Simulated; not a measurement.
# Band-structure calculation of BaH$_{2}$Cl$_{2}$O (part 1 of 2)

System: BaH$_{2}$Cl$_{2}$O (24 atoms in the cell).
Method: DFT LDA, scalar-relativistic, plane waves, PAW, no spin polarisation.

The structure derives from a Materials Project entry. Figures and captions count atoms from 1; the log counts them from 0 in places.

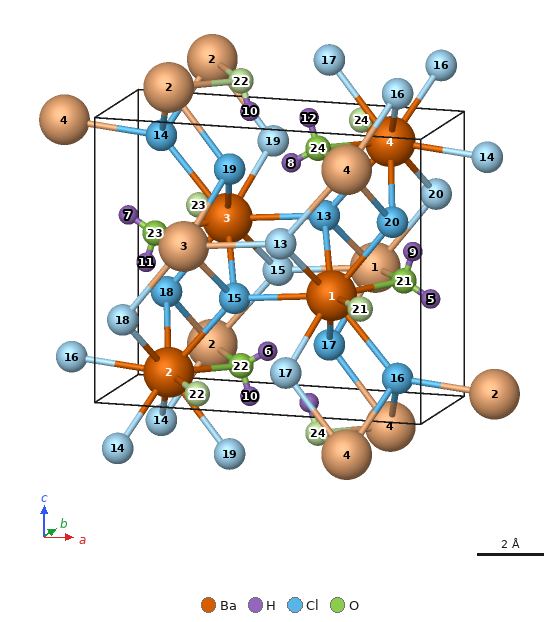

**Figure 1.** The structure as given in the input (ball-and-stick view of the cell of the calculation, seen slightly off an axis; neighbours outside the cell are drawn fainter; atoms are numbered from 1 in the order of the input). An atom can appear more than once, as a periodic image.

### Summary

- outcome: converged
- space group (tolerance 0.01 Å): Pnma (62)
- electrons treated: 128
- free energy: −33850.8340 eV
- Fermi energy: 5.911 eV
- gap on the k-point mesh: 5.12 eV
- gap on the band path: 5.12 eV
- pressure: 0.00 GPa
- largest force (length of the vector): 0.005 eV/Å
- hardware: 8 threads of Arm Neoverse V2, 24 GiB of memory available, shared host
- wall time: 63 s (CPU time 8.3 min)
- peak memory: 4.3 GiB

### Input file
```yaml
crystal:
  lattice:
    - [10.5174113181, 0.0, 0.0]
    - [0.0, 4.372692207, 0.0]
    - [0.0, 0.0, 8.9461435602]
  atoms:
    - { symbol: Ba, position: [0.6933391395, 0.25, 0.4038115165] }
    - { symbol: Ba, position: [0.1933391395, 0.25, 0.0961884835] }
    - { symbol: Ba, position: [0.3066608605, 0.75, 0.5961884835] }
    - { symbol: Ba, position: [0.8066608605, 0.75, 0.9038115165] }
    - { symbol: H, position: [0.9300393374, 0.75, 0.3608000584] }
    - { symbol: H, position: [0.4300393374, 0.75, 0.1391999416] }
    - { symbol: H, position: [0.0699606626, 0.25, 0.6391999416] }
    - { symbol: H, position: [0.5699606626, 0.25, 0.8608000584] }
    - { symbol: H, position: [0.8757094294, 0.75, 0.5230823403] }
    - { symbol: H, position: [0.3757094294, 0.75, -0.0230823403] }
    - { symbol: H, position: [0.1242905706, 0.25, 0.4769176597] }
    - { symbol: H, position: [0.6242905706, 0.25, 1.0230823403] }
    - { symbol: Cl, position: [0.6040850813, 0.75, 0.6284168547] }
    - { symbol: Cl, position: [0.1040850813, 0.75, 0.8715831453] }
    - { symbol: Cl, position: [0.3959149187, 0.25, 0.3715831453] }
    - { symbol: Cl, position: [0.8959149187, 0.25, 0.1284168547] }
    - { symbol: Cl, position: [0.6197333916, 0.75, 0.1759959356] }
    - { symbol: Cl, position: [0.1197333916, 0.75, 0.3240040644] }
    - { symbol: Cl, position: [0.3802666084, 0.25, 0.8240040644] }
    - { symbol: Cl, position: [0.8802666084, 0.25, 0.6759959356] }
    - { symbol: O, position: [0.8481883946, 0.75, 0.4180554281] }
    - { symbol: O, position: [0.3481883946, 0.75, 0.0819445719] }
    - { symbol: O, position: [0.1518116054, 0.25, 0.5819445719] }
    - { symbol: O, position: [0.6518116054, 0.25, 0.9180554281] }
basis:
  ecutwfc: 420
kpoints:
  mp_grid: { grid: [2, 6, 4] }
  band_path:
    path:
      - [[0.0, 0.0, 0.0], [0.5, 0.0, 0.0], [0.5, 0.5, 0.0], [0.0, 0.5, 0.0], [0.0, 0.0, 0.0], [0.0, 0.0, 0.5], [0.5, 0.0, 0.5], [0.5, 0.5, 0.5], [0.0, 0.5, 0.5], [0.0, 0.0, 0.5]]
      - [[0.5, 0.0, 0.0], [0.5, 0.0, 0.5]]
      - [[0.0, 0.5, 0.0], [0.0, 0.5, 0.5]]
      - [[0.5, 0.5, 0.0], [0.5, 0.5, 0.5]]
    npoints: 10
hamiltonian:
  xc: lda
scf:
  occupations: { method: gaussian, width: 0.02 }
  n_extra_bands: 60
output:
  forces: true
  stress: true
  eigenvalues: true
  populations: true
  dos: { projected: true, de: 0.02, nscf_kmesh: { grid: [3, 9, 6] } }
  bader: false
  write_density: true
  write_potential: true
  elf: true
  volumetric_format: npy
```

Launched with:
```bash
dft run input.yaml --threads 8 --pin off --max-ram 22528MiB --backend cpu --events-out ev --progress --plain --runs-dir out
```

### The program's output
```
scf.n_extra_bands = 60 over 64 filled bands (N_el = 128.0): the run solves 124 bands
Engine: dft, aarch64-unknown-linux-gnu
Pseudopotentials: kind: paw
Pseudopotential: Ba, paw, valence charge 10, recommended cutoff 420 eV (normal), Ba.paw
Pseudopotential: H, paw, valence charge 1, recommended cutoff 420 eV (normal), H.paw
Pseudopotential: Cl, paw, valence charge 7, recommended cutoff 420 eV (normal), Cl.paw
Pseudopotential: O, paw, valence charge 6, recommended cutoff 420 eV (normal), O.paw
Functional definition: SPW92
  exchange = slater_x
  correlation = pw_c
Crystal: 24 atoms, lattice volume = 411.428 Å³
Basis set: ecut = 420 eV, 8025 PW (Γ)
Bands: 124, of which v1, the nominal top of the filled ones, is band 64 counted from 1 (63 counted from 0)
Symmetry: 8 space group operations
Space group: Pnma (ITA 62), of the structure as read, at distance tolerance 7.4e-5 Å
k-points: 24 of 48
Non-local potential: Ba, projectors of the file, l = 0: 3, l = 1: 2, l = 2: 2, l = 3: 2
Non-local potential: H, projectors of the file, l = 0: 2, l = 1: 1
Non-local potential: Cl, projectors of the file, l = 0: 2, l = 1: 2, l = 2: 2
Non-local potential: O, projectors of the file, l = 0: 2, l = 1: 2, l = 2: 1
PAW form: soft (Blöchl's): semilocal exchange-correlation on the pseudo side does not see the compensation charge
PAW frozen core: Ba, regenerated for the run's functional, and the local potential with it (the file was generated under x = pbe(κ = 0.804, μ = 0.2195149727645171), c = pbe(β = 0.06672455060314922))
PAW frozen core: Cl, regenerated for the run's functional, and the local potential with it (the file was generated under x = pbe(κ = 0.804, μ = 0.2195149727645171), c = pbe(β = 0.06672455060314922))
PAW frozen core: O, regenerated for the run's functional, and the local potential with it (the file was generated under x = pbe(κ = 0.804, μ = 0.2195149727645171), c = pbe(β = 0.06672455060314922))
PAW one-centre angular grid: Ba, 194 points (default); XC on 64 Gauss nodes
PAW one-centre angular grid: H, 110 points (default); XC on 64 Gauss nodes
PAW one-centre angular grid: Cl, 110 points (default); XC on 64 Gauss nodes
PAW one-centre angular grid: O, 110 points (default); XC on 64 Gauss nodes
Initial density: superposition of atomic densities (neutral atoms: chi_scale 0, normalization atom), corrected by the library's trained network
Initial wavefunctions: pseudopotential atomic-orbital guess
Functional: x = slater, c = lda
SCF iter   1: F=—  HF=-33850.905114 eV  |F-HF|=—  |Δ(HF+E_count)|=         —  Δρ=7.34e-3  dr2=1.95e-1  ethr=1.77e-3  ⟨swp⟩=6.9  Hψ=15607  notcnv=0  defer=806
preconditioner: auto → Resta (q_TF=auto, 2.246 Å⁻¹)  ε∞=2.7  [insulator: Δε(μ)=5.011 eV  Ē_g=15.276 eV  σ=0.020 eV  W_gap=1.00  n_scr=78 (ndim 8)  ℏωp=20.1 eV  f_vac=0.025  D(μ)=0.00/eV (n_scr^D=0)  ε∞_Penn≈2.7]
SCF iter   2: F=—  HF=-33850.846140 eV  |F-HF|=—  |Δ(HF+E_count)|=   5.90e-2  Δρ=3.70e-3  dr2=4.16e-2  ethr=1.52e-4  ⟨swp⟩=2.0  Hψ=4341  notcnv=0  defer=1294
SCF iter   3: F=—  HF=-33850.835883 eV  |F-HF|=—  |Δ(HF+E_count)|=   1.03e-2  Δρ=1.49e-3  dr2=7.71e-3  ethr=3.25e-5  ⟨swp⟩=2.6  Hψ=3320  notcnv=0  defer=1294
SCF iter   4: F=—  HF=-33850.834017 eV  |F-HF|=—  |Δ(HF+E_count)|=   1.87e-3  Δρ=3.59e-4  dr2=3.87e-4  ethr=6.02e-6  ⟨swp⟩=2.2  Hψ=3138  notcnv=0  defer=1294
SCF iter   5: F=—  HF=-33850.834009 eV  |F-HF|=—  |Δ(HF+E_count)|=   8.66e-6  Δρ=8.56e-5  dr2=4.30e-5  ethr=3.02e-7  ⟨swp⟩=2.2  Hψ=2726  notcnv=0  defer=1294
SCF iter   6: F=—  HF=-33850.834012 eV  |F-HF|=—  |Δ(HF+E_count)|=   3.40e-6  Δρ=2.89e-5  dr2=3.70e-6  ethr=3.36e-8  ⟨swp⟩=2.0  Hψ=2993  notcnv=0  defer=1294
SCF iter   7: F=—  HF=-33850.834013 eV  |F-HF|=—  |Δ(HF+E_count)|=   8.61e-7  Δρ=5.85e-6  dr2=1.94e-7  ethr=2.89e-9  ⟨swp⟩=2.0  Hψ=2586  notcnv=0  defer=1294
SCF iter   8: F=-33850.834013 eV  HF=-33850.834013 eV  |F-HF|=4.37e-11  |Δ(HF+E_count)|=   1.28e-7  Δρ=1.37e-6  dr2=9.10e-9  ethr=7.81e-11  ⟨swp⟩=19.5  Hψ=27573  notcnv=0
SCF 1 converged in 8 iterations: F = -33850.834013 eV  dr2 = 9.10e-9
  greatest PAW one-centre occupation: 0.956 electrons in one spin orbital (limit 2), on the Ba atom at site 2 (counted from 0), in its partial waves of l = 0
```

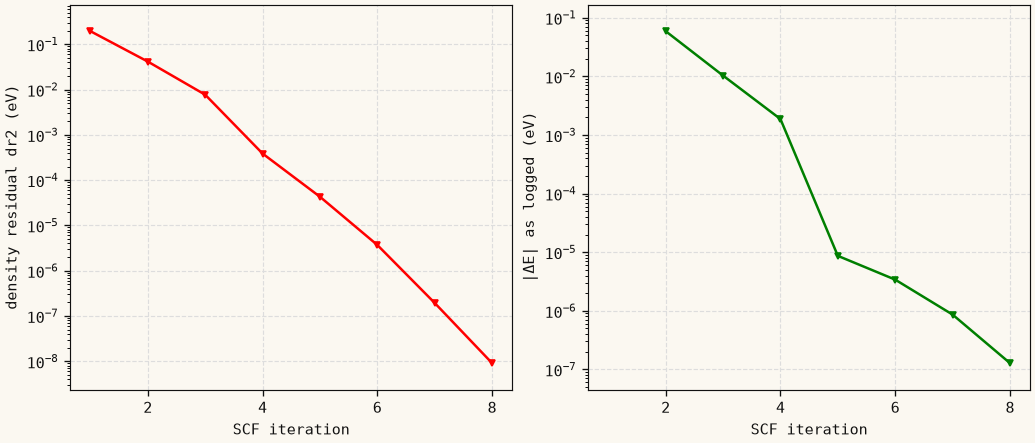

**Figure 2.** Convergence of the self-consistent field: density residual dr2 and size of the energy change against the SCF iteration. The residual falls at every step.

```
NSCF: frozen V_eff on 124 k-points
NSCF: frozen V_eff on 40 k-points
SCF converged after 8 iterations
Free energy (F): -33850.834013 eV
Harris-Foulkes:  -33850.834013 eV  (|F-HF|=4.37e-11)
Internal energy: -33850.834013 eV  (E = F + TS)
E sigma→0 (E₀):  -33850.834013 eV
Fermi energy:    5.911442 eV
--- Per-component energies (eV) ---
  E_band       = -508.384857
  E_kinetic    = 2778.399489
  E_local      = -4887.546418  (includes V_loc(G=0)·N_el)
  E_nonlocal   = 695.969937
  E_hartree    = 1592.389378
  E_xc         = -1878.519288
  E_vxc        = -1984.064676  (∫ρ·V_xc dr)
  E_paw        = -25828.305744  (= ΣΔE_a)
  E_vpaw       = -295.925331  (= ΣTr[D̂ρ^β])
  E_aug_tail   = 0.002045  (compensation charges beyond the density's cutoff)
  E_ewald      = -6326.265095
  E_core_change = 3.041682  (= ΣΔE_core)
  E_smearing   = -0.000000  (= −TS)
  E_closure    = 0.000000  (closes the sum)
  Σ components = -33850.834013   (vs F -33850.834013, Δ=0.00e0)
--- Forces (eV/Å), atoms counted from 1 ---
  atom   1  Ba     0.00465887     0.00000000    -0.00203227
  atom   2  Ba     0.00465887    -0.00000000     0.00203227
  atom   3  Ba    -0.00465887    -0.00000000     0.00203227
  atom   4  Ba    -0.00465887     0.00000000    -0.00203227
  atom   5  H     -0.00130148    -0.00000000     0.00132069
  atom   6  H     -0.00130148     0.00000000    -0.00132069
  atom   7  H      0.00130148     0.00000000    -0.00132069
  atom   8  H      0.00130148    -0.00000000     0.00132069
  atom   9  H     -0.00024627     0.00000000    -0.00229459
  atom  10  H     -0.00024627    -0.00000000     0.00229459
  atom  11  H      0.00024627    -0.00000000     0.00229459
  atom  12  H      0.00024627     0.00000000    -0.00229459
  atom  13  Cl    -0.00287964    -0.00000000    -0.00061563
  atom  14  Cl    -0.00287964     0.00000000     0.00061563
  atom  15  Cl     0.00287964     0.00000000     0.00061563
  atom  16  Cl     0.00287964    -0.00000000    -0.00061563
  atom  17  Cl    -0.00175263     0.00000000     0.00165837
  atom  18  Cl    -0.00175263    -0.00000000    -0.00165837
  atom  19  Cl     0.00175263    -0.00000000    -0.00165837
  atom  20  Cl     0.00175263     0.00000000     0.00165837
  atom  21  O      0.00254333     0.00000000     0.00130305
  atom  22  O      0.00254333    -0.00000000    -0.00130305
  atom  23  O     -0.00254333    -0.00000000    -0.00130305
  atom  24  O     -0.00254333     0.00000000     0.00130305
  max |Σ_I F_I| component: 4.34e-19 eV/Å
--- Stress (GPa, compression-positive) ---
        0.009320      -0.000000      -0.000000
       -0.000000      -0.002499       0.000000
       -0.000000       0.000000      -0.009016
  P = ⅓ Tr σ = -0.0007 GPa (-0.007 kbar)
--- Band table (eV; the first three rows and the last of 24) ---
  k-point 0: bands = ["-21.2297", "-21.2204", "-21.2159", "-21.2096", "-15.6356", "-15.6328", "-15.5876", "-15.5875", "-9.9088", "-9.7141", "-9.5407", "-9.5300", "-9.4945", "-9.1877", "-9.1636", "-9.0907", "-6.5103", "-6.4281", "-6.4236", "-6.3937", "-6.3781", "-6.3744", "-6.3649", "-6.3536", "-6.3527", "-6.2325", "-5.9521", "-5.9463", "-3.6012", "-3.5423", "-3.5299", "-3.4660", "-1.1346", "-0.7909", "-0.6940", "-0.6873", "1.0114", "1.3154", "1.3429", "1.3597", "1.5013", "1.5023", "1.7256", "1.8483", "1.9110", "1.9865", "2.0899", "2.1350", "2.1532", "2.3061", "2.3260", "2.3337", "2.4119", "2.6321", "2.6389", "2.6636", "2.7316", "2.7841", "2.8503", "2.8706", "2.9405", "3.0085", "3.2559", "3.3535", "8.4694", "8.5204", "8.8472", "8.9637", "9.5164", "9.7368", "9.8796", "10.0971", "10.1162", "10.2209", "10.4407", "10.5778", "10.6447", "10.7988", "10.8545", "11.0677", "11.0692", "11.0919", "11.1381", "11.4271", "11.5563", "11.8035", "11.8475", "12.0130", "12.0878", "12.1910", "12.2887", "12.5805", "12.8476", "12.8708", "12.9870", "13.0471", "13.1090", "13.3735", "13.6024", "13.6059", "13.6540", "13.7257", "13.7390", "13.8001", "13.8821", "13.9855", "14.0636", "14.0697", "14.1214", "14.1315", "14.2241", "14.2946", "14.3001", "14.3143", "14.3369", "14.3666", "14.4264", "14.4896", "14.4929", "14.5011", "14.5060", "14.5612", "14.5891", "14.6358"]
```
